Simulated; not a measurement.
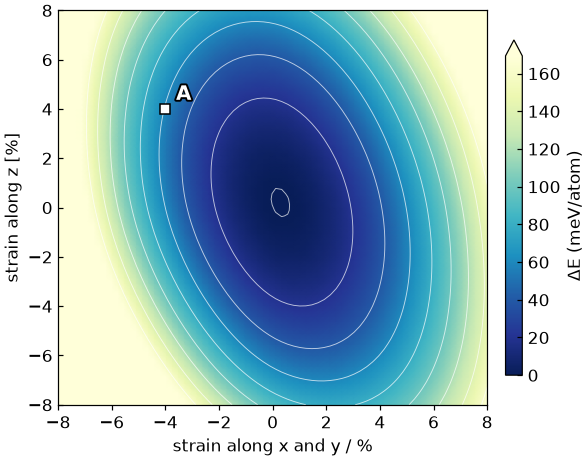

BP (F-43m, No. 216; 2 atoms in the cell). The cell is strained homogeneously, by one strain along x and y and another along z, with fractional coordinates fixed (x, y and z along the cube axes). First axis: strain along x and y. Second axis: strain along z. The grid has 5 × 5 points. Points are written as (first, second). Energies are in meV/atom, from the lowest grid point. The reference cell is the one listed in the database, not relaxed at this level. Method: DFT PBE, scalar-relativistic, plane waves, PAW. Settings: cutoff 420 eV, k-mesh 10×10×10, gaussian smearing 0.05 eV, no spin polarisation.

In the figure: a smooth colour map with a few white contour lines, one colour for all values above the top of the scale, the point A. Between grid points the surface is interpolated.

Is A at rest? If not, where is it pushed?

A, at (−4 %, 4 %), is not a stationary point. The computed force is 25 meV/atom for each 1 % towards larger values of strain along x and y and 5.2 meV/atom for each 1 % towards smaller values of strain along z.
